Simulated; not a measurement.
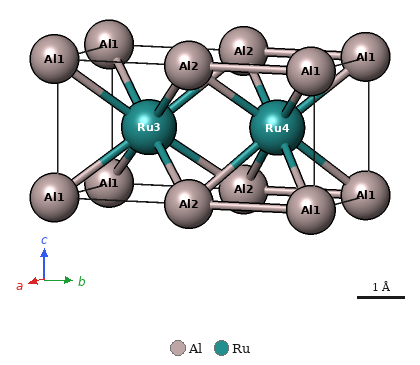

**Figure 1.** The structure as given in the input (ball-and-stick view of the cell of the calculation, set on other vectors, seen slightly off an axis; atoms are numbered from 1 in the order of the input). An atom can appear more than once, as a periodic image.

# What a change does: single-point calculation on AlRu

System: AlRu (Pmm2, 4 atoms in the cell).
Method of run A: DFT PBEsol, scalar-relativistic, plane waves, PAW, PAW set soft_1, no spin polarisation.

The structure derives from an entry of the Crystallography Open Database. Text and figures count atoms from 1; the logs count them from 0 in places.

Input, run A:
```yaml
crystal:
  lattice:
    - [2.9763250904, 0.0, 0.0]
    - [0.0, 2.9763250904, 0.0]
    - [0.0, 0.0, 5.9526501809]
  atoms:
    - { symbol: Al, position: [0.0, 0.0, -0.0122634453] }
    - { symbol: Al, position: [0.0, 0.0, 0.5122634453] }
    - { symbol: Ru, position: [0.4793033361, 0.5, 0.25] }
    - { symbol: Ru, position: [0.5206966639, 0.5, 0.75] }
basis:
  ecutwfc: 420
kpoints:
  mp_grid: { grid: [16, 16, 8] }
hamiltonian:
  xc: pbesol
  pseudopotentials: { kind: paw, paw: { folder: soft_1 } }
scf:
  occupations: { method: gaussian, width: 0.15 }
output:
  forces: true
  stress: true
  eigenvalues: true
```

Launched with:
```bash
dft run input.yaml --threads 2 --pin off --max-ram 4096MiB --backend cpu --events-out ev --progress --plain --runs-dir out
```

Hardware: 2 threads of Arm Neoverse N1, 98 GiB of memory available, shared host.

Output, shortened to warnings, some set-up lines, iterations and results (run A):
```
Warning: [file] the record states the generating functional pbe (its physics header spells it `PBE`), which answers neither for hamiltonian.xc's functional nor for the pbesol family's — results may be inconsistent (PPs are generated against a specific XC)
Warning: [file] the record states the generating functional pbe (its physics header spells it `PBE`), which answers neither for hamiltonian.xc's functional nor for the pbesol family's — results may be inconsistent (PPs are generated against a specific XC)
Basis set: ecut = 420 eV, 983 PW (Γ), exchange–correlation on 40×40×80 points (8 copies of the dense FFT grid, shifted against one another)
Symmetry: 4 space group operations
k-points: 405 of 2048 (time reversal used)
Initial density: superposition of atomic densities (chi_scale 0.1, normalization cell, long waves kept (reshape's long-wave potential 0.00 eV rms))
[...]
SCF iter   1: F=—  HF=-12686.755525 eV  |F-HF|=—  |Δ(HF+E_count)|=         —  Δρ=1.19e-1  dr2=9.71e0  ethr=3.10e-3  ⟨swp⟩=5.5  Hψ=39553  notcnv=0
SCF iter   2: F=—  HF=-12684.953859 eV  |F-HF|=—  |Δ(HF+E_count)|=    1.80e0  Δρ=4.91e-2  dr2=1.70e0  ethr=3.10e-3  ⟨swp⟩=2.1  Hψ=19491  notcnv=0  defer=45
SCF iter   3: F=—  HF=-12684.628848 eV  |F-HF|=—  |Δ(HF+E_count)|=   3.25e-1  Δρ=9.88e-3  dr2=5.91e-2  ethr=3.10e-3  ⟨swp⟩=2.0  Hψ=14488  notcnv=0  defer=45
SCF iter   4: F=—  HF=-12684.619493 eV  |F-HF|=—  |Δ(HF+E_count)|=   9.36e-3  Δρ=2.14e-3  dr2=5.11e-3  ethr=1.56e-4  ⟨swp⟩=1.5  Hψ=14158  notcnv=0  defer=45
SCF iter   5: F=—  HF=-12684.618411 eV  |F-HF|=—  |Δ(HF+E_count)|=   1.08e-3  Δρ=5.80e-4  dr2=2.20e-4  ethr=1.34e-5  ⟨swp⟩=2.2  Hψ=14852  notcnv=0  defer=45
SCF iter   6: F=—  HF=-12684.618353 eV  |F-HF|=—  |Δ(HF+E_count)|=   5.80e-5  Δρ=1.00e-4  dr2=7.64e-6  ethr=5.78e-7  ⟨swp⟩=2.1  Hψ=13126  notcnv=0  defer=45
SCF iter   7: F=—  HF=-12684.618366 eV  |F-HF|=—  |Δ(HF+E_count)|=   1.35e-5  Δρ=1.27e-5  dr2=6.57e-8  ethr=2.63e-10  ⟨swp⟩=4.6  Hψ=46109  notcnv=0
SCF iter   8: F=-12684.618366 eV  HF=-12684.618366 eV  |F-HF|=3.66e-9  |Δ(HF+E_count)|=   1.74e-8  Δρ=2.76e-6  dr2=5.17e-9  ethr=1.73e-10  ⟨swp⟩=1.9  Hψ=30892  notcnv=0
SCF 1 converged in 8 iterations: F = -12684.618366 eV  dr2 = 5.17e-9
SCF converged after 8 iterations
Free energy (F): -12684.618366 eV
Harris-Foulkes:  -12684.618366 eV  (|F-HF|=3.66e-9)
Internal energy: -12684.582042 eV  (E = F + TS)
E sigma→0 (E₀):  -12684.600204 eV
Entropy (-TS):   -0.036324 eV (-9.081 meV/atom)
Fermi energy:    16.195246 eV
--- Per-component energies (eV) ---
  E_band       = -237.635227
  E_kinetic    = 977.779344
  E_local      = -3597.691061  (includes V_loc(G=0)·N_el)
  E_nonlocal   = 855.249062
  E_hartree    = 1303.071854
  E_xc         = -417.060311
  E_vxc        = -492.985340  (∫ρ·V_xc dr)
  E_paw        = -7797.374904  (= ΣΔE_a)
  E_vpaw       = -586.128206  (= ΣTr[D̂ρ^β])
  E_aug_tail   = 0.001270  (compensation charges beyond the density's cutoff)
  E_ewald      = -4009.102168
  E_core_change = 0.544872  (= ΣΔE_core)
  E_smearing   = -0.036324  (= −TS)
  E_closure    = 0.000000  (closes the sum)
  Σ components = -12684.618366   (vs F -12684.618366, Δ=0.00e0)
--- Forces (eV/Å), atoms counted from 1 ---
  atom   1  Al     0.11075645     0.00000000     0.85021866
  atom   2  Al     0.11075645     0.00000000    -0.85021866
  atom   3  Ru     0.50638987     0.00000000     0.00000000
  atom   4  Ru    -0.72790442     0.00000000     0.00000000
  max |Σ_I F_I| component: 1.65e-6 eV/Å
--- Stress (GPa, compression-positive) ---
        0.669400       0.000000       0.000000
        0.000000       0.836748       0.000000
        0.000000       0.000000       1.165977
  P = ⅓ Tr σ = 0.8907 GPa (8.907 kbar)
```

For run B the input was changed thus:
```diff
-    - { symbol: Al, position: [0.0, 0.0, -0.0122634453] }
-    - { symbol: Al, position: [0.0, 0.0, 0.5122634453] }
+    - { symbol: Al, position: [0.0, 0.0, 0.0] }
+    - { symbol: Al, position: [0.0, 0.0, 0.5] }
-basis:
-  ecutwfc: 420
+  mixing: { algorithm: anderson, beta: 0.7 }
+accuracy: medium
```

Predict how the results change.

With the same functional and potentials, run B lies 15.3 meV per atom lower (other lines of the input change too). The pressure goes from 0.89 to 0.34 GPa. The largest force goes from 0.857 to 0.609 eV/Å. The number of SCF iterations is the same. On the same kind of shared host run B took about 0.5 times as long.

Output, shortened to warnings, some set-up lines, iterations and results (run B):
```
Warning: [file] the record states the generating functional pbe (its physics header spells it `PBE`), which answers neither for hamiltonian.xc's functional nor for the pbesol family's — results may be inconsistent (PPs are generated against a specific XC)
Warning: [file] the record states the generating functional pbe (its physics header spells it `PBE`), which answers neither for hamiltonian.xc's functional nor for the pbesol family's — results may be inconsistent (PPs are generated against a specific XC)
Basis set: ecut = 420 eV, 983 PW (Γ), exchange–correlation on 40×40×80 points (8 copies of the dense FFT grid, shifted against one another)
Symmetry: 8 space group operations
k-points: 405 of 2048
Initial density: superposition of atomic densities (chi_scale 0.1, normalization cell, long waves kept (reshape's long-wave potential 0.00 eV rms))
[...]
SCF iter   1: F=—  HF=-12686.734226 eV  |F-HF|=—  |Δ(HF+E_count)|=         —  Δρ=1.16e-1  dr2=8.47e0  ethr=3.10e-3  ⟨swp⟩=5.3  Hψ=39065  notcnv=0
SCF iter   2: F=—  HF=-12684.849139 eV  |F-HF|=—  |Δ(HF+E_count)|=    1.89e0  Δρ=4.20e-2  dr2=9.20e-1  ethr=3.10e-3  ⟨swp⟩=2.8  Hψ=22454  notcnv=0  defer=46  κ⁻¹=1.0e0(r=1)
SCF iter   3: F=—  HF=-12684.698923 eV  |F-HF|=—  |Δ(HF+E_count)|=   1.50e-1  Δρ=1.19e-2  dr2=5.16e-2  ethr=2.42e-3  ⟨swp⟩=2.7  Hψ=19568  notcnv=0  defer=58  κ⁻¹=9.0e-3(r=2)
SCF iter   4: F=—  HF=-12684.680989 eV  |F-HF|=—  |Δ(HF+E_count)|=   1.79e-2  Δρ=2.57e-3  dr2=4.28e-3  ethr=1.36e-4  ⟨swp⟩=2.2  Hψ=13372  notcnv=0  defer=58  κ⁻¹=1.4e-4(r=3)
SCF iter   5: F=—  HF=-12684.679620 eV  |F-HF|=—  |Δ(HF+E_count)|=   1.37e-3  Δρ=9.80e-4  dr2=5.16e-4  ethr=1.13e-5  ⟨swp⟩=2.0  Hψ=13640  notcnv=0  defer=58  κ⁻¹=2.4e-6(r=4)
SCF iter   6: F=—  HF=-12684.679508 eV  |F-HF|=—  |Δ(HF+E_count)|=   1.11e-4  Δρ=1.82e-4  dr2=1.66e-5  ethr=1.36e-6  ⟨swp⟩=2.3  Hψ=14506  notcnv=0  defer=58  κ⁻¹=1.3e-7(r=5)
SCF iter   7: F=—  HF=-12684.679530 eV  |F-HF|=—  |Δ(HF+E_count)|=   2.15e-5  Δρ=2.00e-5  dr2=1.50e-7  ethr=4.37e-8  ⟨swp⟩=2.0  Hψ=16150  notcnv=0  defer=55  κ⁻¹=4.5e-9(r=6)
SCF iter   8: F=-12684.679530 eV  HF=-12684.679530 eV  |F-HF|=6.00e-11  |Δ(HF+E_count)|=   1.06e-8  Δρ=3.44e-6  dr2=5.37e-9  ethr=2.63e-10  ⟨swp⟩=5.1  Hψ=33953  notcnv=0
SCF 1 converged in 8 iterations: F = -12684.679530 eV  dr2 = 5.37e-9
SCF converged after 8 iterations
Stability not checked: this state was not tested for a lower state beside it, because the mixer in use, unlike msr1, does not test its closes by its own steps (another_mixer; see scf.mixing.algorithm and scf.lower_state_search)
Free energy (F): -12684.679530 eV
Harris-Foulkes:  -12684.679530 eV  (|F-HF|=6.00e-11)
Internal energy: -12684.641771 eV  (E = F + TS)
E sigma→0 (E₀):  -12684.660650 eV
Entropy (-TS):   -0.037759 eV (-9.440 meV/atom)
Fermi energy:    16.192126 eV
--- Per-component energies (eV) ---
  E_band       = -237.445124
  E_kinetic    = 977.576266
  E_local      = -3595.868073  (includes V_loc(G=0)·N_el)
  E_nonlocal   = 855.146251
  E_hartree    = 1302.343301
  E_xc         = -417.010057
  E_vxc        = -492.924664  (∫ρ·V_xc dr)
  E_paw        = -7797.323311  (= ΣΔE_a)
  E_vpaw       = -586.067236  (= ΣTr[D̂ρ^β])
  E_aug_tail   = 0.001281  (compensation charges beyond the density's cutoff)
  E_ewald      = -4010.052302
  E_core_change = 0.544872  (= ΣΔE_core)
  E_smearing   = -0.037759  (= −TS)
  E_closure    = 0.000000  (closes the sum)
  Σ components = -12684.679530   (vs F -12684.679530, Δ=0.00e0)
--- Forces (eV/Å), atoms counted from 1 ---
  atom   1  Al    -0.00000000     0.00000000     0.00000000
  atom   2  Al     0.00000000     0.00000000     0.00000000
  atom   3  Ru     0.60945992     0.00000000     0.00000000
  atom   4  Ru    -0.60945992     0.00000000     0.00000000
  max |Σ_I F_I| component: 9.86e-32 eV/Å
--- Stress (GPa, compression-positive) ---
        0.221869       0.000000       0.000000
        0.000000       0.397333       0.000000
        0.000000       0.000000       0.402528
  P = ⅓ Tr σ = 0.3406 GPa (3.406 kbar)
```

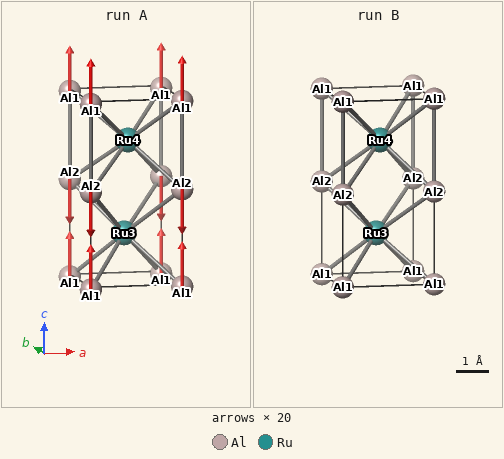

**Figure 2.** The two input geometries at one scale (ball-and-stick view of the cell of the calculation, seen slightly off an axis). The red arrows on the first give the shifts of the atoms relative to the cell, magnified 20 times. The largest moves, 0.073 Å, are those of Al1 and Al2. Ru stays in place. The cell stays as it was. Among the contacts that change: Al1–Al2 2.830 → 2.976 Å, Al1–Ru3 2.586 → 2.543 Å, Al1–Ru4 2.500 → 2.543 Å.

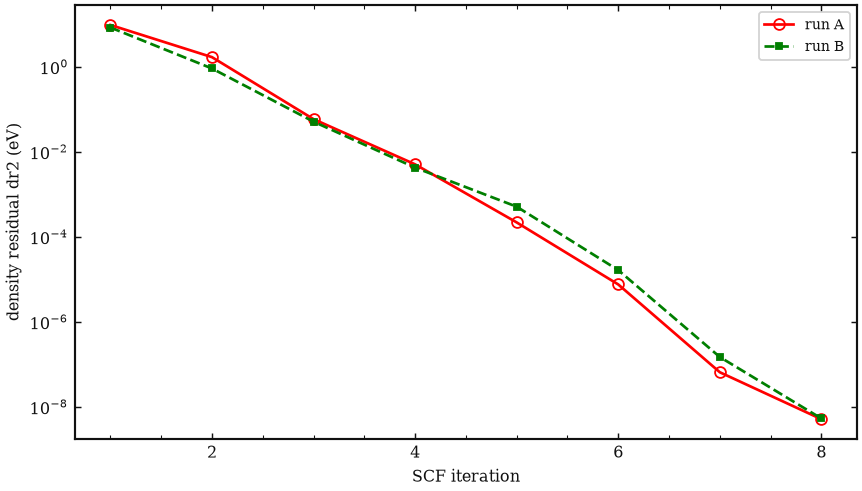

**Figure 3.** Convergence of the two runs: density residual dr2 against the SCF iteration. Run A takes 8 iterations in all, and run B takes 8.

The two runs side by side:

```csv
quantity,run A,run B
outcome,converged,converged
free energy per atom (eV),−3171.1546,−3171.1699
"energy per atom, smearing taken to zero (eV)",−3171.1501,−3171.1652
gap on the mesh (eV),0.00,0.00
pressure (GPa),0.89,0.34
largest force (eV/Å),0.857,0.609
SCF iterations,8,8
irreducible k-points,405,405
plane waves at Γ,983,983
wall time (shared host),45 s,23 s
```

For both runs: Warnings: the PAW datasets were made with another functional.
